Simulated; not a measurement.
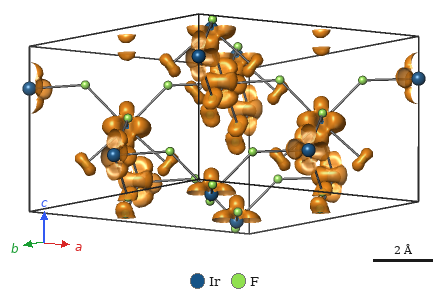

*IrF4. Density of the Kohn–Sham states from −0.25 to +0.25 eV about the Fermi level (the states at the Fermi level), scaled to one electron a cell: orange surface at 0.08 1/Å³, in the conventional cell seen at an oblique angle.*

Space group Fdd2; not relaxed (largest force 0.4 eV/Å); the calculation finds a residual pressure of about −2 GPa at this fixed cell; spin-polarised. It comes out metallic at this level (no Hubbard term), which in such compounds can be an artefact. Net moment 2.0 μB in the 10-atom cell of the calculation; other magnetic orders weren't tried. Spin-orbit coupling, left out here, splits and shifts the levels of such heavy elements, by tenths of an eV up to several eV. The cell comes from a database of computed structures, not from a measurement.

Computed with an electronic-structure code, DFT PBEsol, scalar-relativistic, plane waves, PAW.

In a PAW calculation such maps are meaningful between the atoms, not at the nuclei.

```
Ir F
1.0
     9.22883    0.00000    0.00000
     0.00000   -9.73590    0.00000
     0.00000    0.00000   -5.66175
Ir F
8 32
Direct
  0.00000 0.00000 0.74393
  0.50000 0.00000 0.24393
  0.50000 0.50000 0.74393
  0.00000 0.50000 0.24393
  0.25000 0.25000 0.99393
  0.75000 0.25000 0.49393
  0.75000 0.75000 0.99393
  0.25000 0.75000 0.49393
  0.37472 0.16975 0.77234
  0.87472 0.16975 0.27234
  0.87472 0.66975 0.77234
  0.37472 0.66975 0.27234
  0.12528 0.33025 0.77234
  0.62528 0.33025 0.27234
  0.62528 0.83025 0.77234
  0.12528 0.83025 0.27234
  0.62561 0.08111 0.50040
  0.12561 0.08111 0.00040
  0.12561 0.58111 0.50040
  0.62561 0.58111 0.00040
  0.87439 0.41889 0.50040
  0.37439 0.41889 0.00040
  0.37439 0.91889 0.50040
  0.87439 0.91889 0.00040
  0.62439 0.33111 0.75040
  0.12439 0.33111 0.25040
  0.12439 0.83111 0.75040
  0.62439 0.83111 0.25040
  0.87561 0.16889 0.75040
  0.37561 0.16889 0.25040
  0.37561 0.66889 0.75040
  0.87561 0.66889 0.25040
  0.12472 0.08025 0.52234
  0.62472 0.08025 0.02234
  0.62472 0.58025 0.52234
  0.12472 0.58025 0.02234
  0.37528 0.41975 0.52234
  0.87528 0.41975 0.02234
  0.87528 0.91975 0.52234
  0.37528 0.91975 0.02234
```

Q: Describe these states.

A: Projected on a minimal set of atomic orbitals (Löwdin), they are Ir 5d (65 %) and F 2p (35 %).
In space (atomic cells sized by Bader volumes) the density divides as Ir about 55 % and F about 45 %.
It nearly vanishes midway along the shortest F–Ir contact.
Its net spin polarisation is −100 % (up less down).
Little of the density lies between the atoms' surroundings.

The run took 59 s on 2 threads of Arm Neoverse N1, on a shared host, peak memory 0.68 GiB.
